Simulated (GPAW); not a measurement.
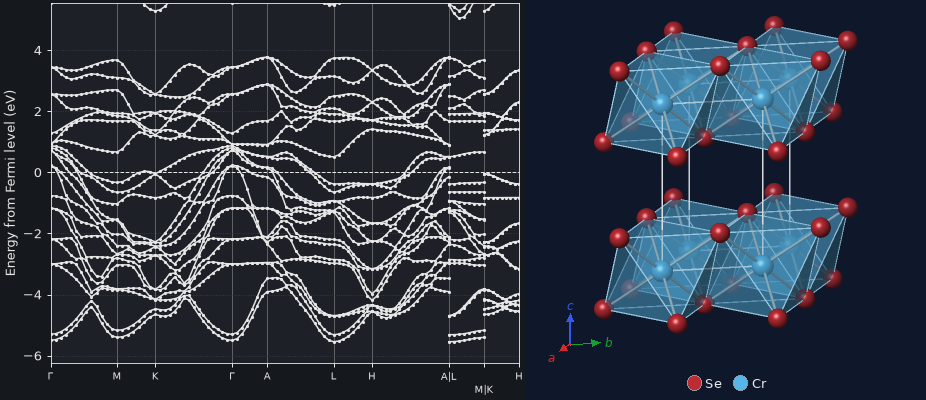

Band structure, beside the structure. Energies are counted from the Fermi level.

Input of the run:

run.py:
```python
import numpy as np
from ase.dft.bandgap import bandgap
from ase.io import read, write
from ase.units import GPa
from gpaw import GPAW, PW
from gpaw.spinorbit import soc_eigenstates

atoms = read('CrSe2.cif')
atoms.set_initial_magnetic_moments([0.0, 0.0, 3.0])

calc = GPAW(mode=PW(600),
            xc='LDA',
            kpts={'size': (5, 5, 3), 'gamma': True},
            occupations={'name': 'fermi-dirac', 'width': 0.05},
            nbands=20,
            convergence={'density': 1e-05, 'energy': 1e-05},
            maxiter=150,
            txt='gpaw.txt')
atoms.calc = calc
energy = atoms.get_potential_energy()
forces = atoms.get_forces()
stress = atoms.get_stress()
calc.write('gs.gpw')
write('result.traj', atoms)
print(f'Energy: {energy:.6f} eV')
print('Forces (eV/A):')
print(forces.round(4))
print('Stress (GPa):', (stress / GPa).round(3))
print('Moments:', calc.get_magnetic_moments().round(3))
print('Fermi level:', round(calc.get_fermi_level(), 4), 'eV')
print(f'Gap: {bandgap(calc)[0]:.4f} eV, direct: {bandgap(calc, direct=True)[0]:.4f} eV')

path = atoms.cell.bandpath('GMKGALHA,LM,KH', npoints=100, eps=1e-4)
bs_calc = calc.fixed_density(kpts=path, symmetry='off', nbands=34,
                             convergence={'bands': 'CBM+6.0', 'eigenstates': 1e-6}, txt='bands.txt')
bs = bs_calc.band_structure()
bs.write('bs.json')
print(f'Gap on the path: {bandgap(bs_calc)[0]:.4f} eV')

soc = soc_eigenstates(bs_calc, theta=90, phi=45)
np.savetxt('soc_bands.dat', soc.eigenvalues(), fmt='%.4f')
mesh = soc_eigenstates('gs.gpw', theta=90, phi=45)
np.savetxt('soc_mesh.dat', mesh.eigenvalues(), fmt='%.4f')
print('Fermi level with spin-orbit coupling:', round(mesh.fermi_level, 4), 'eV')
```

CrSe2.cif:
```cif
data_CrSe2
_cell_length_a 3.52806580
_cell_length_b 3.52806580
_cell_length_c 5.77302686
_cell_angle_alpha 90.00000000
_cell_angle_beta 90.00000000
_cell_angle_gamma 120.00000000
_space_group_name_H-M_alt 'P-3m1'
_space_group_name_Hall '-P 3 2"'
_space_group_IT_number 164
loop_
_space_group_symop_operation_xyz
'x,y,z'
'-x,-y,-z'
'-y,x-y,z'
'y,-x+y,-z'
'-x+y,-x,z'
'x-y,x,-z'
'y,x,-z'
'-y,-x,z'
'x-y,-y,-z'
'-x+y,y,z'
'-x,-x+y,-z'
'x,x-y,z'
loop_
_atom_site_label
_atom_site_type_symbol
_atom_site_symmetry_multiplicity
_atom_site_Wyckoff_symbol
_atom_site_fract_x
_atom_site_fract_y
_atom_site_fract_z
_atom_site_occupancy
Se1 Se 2 d 0.3333333333 0.6666666667 0.2471489900 1
Cr1 Cr 1 a 0.0000000000 0.0000000000 0.0000000000 1
```

System: CdI2-type CrSe$_{2}$, space group P-3m1, 3 atoms in the cell.

Computed with GPAW 26.7.0: LDA, the program's PAW data sets (release 1.2.1) made for this functional, collinear spin, ferromagnetic start, spin-orbit coupling, 5×5×3 k mesh, 600 eV cutoff, Fermi-Dirac smearing of 0.05 eV.

Question: Metal, semiconductor or insulator?

Answer: A metal: 6 spinor bands cross the Fermi level along this path.

Question: By band count a gap could open at this filling. What closes it?

Answer: The last band that the electron count would fill rises to 0.81 eV above the Fermi level at Γ, leaving holes there, and the next band dips to 0.38 eV below it at L, holding electrons: an overlap of 1.19 eV.

Question: Which levels at H lie nearest to the Fermi level?

Answer: At H the nearest levels lie 0.38 eV below and 1.42 eV above the Fermi level.

The k mesh is coarse (spacing up to 0.41 Å⁻¹), so the values aren't converged. Spin-orbit coupling was added after a scalar SCF, so levels and gaps hold it while energy, forces, pressure and moments don't. This program's spin-orbit splittings come out too wide for heavy elements. The magnetic state is the one that this start led to; another may lie lower. The run is magnetic, so time reversal doesn't pair the spinor levels. The cell is at −7 GPa in this functional. The cell comes from a database of computed structures, and whether it is the stable form of this composition wasn't checked. Bands are joined in order of energy, so crossings between the computed points show as kinks or gaps.

The LDA band structure behind this (3 atoms in its input) needed 2.1 min (wall time) on one thread of Arm Neoverse V2. The host was shared with other jobs, which can slow a run.
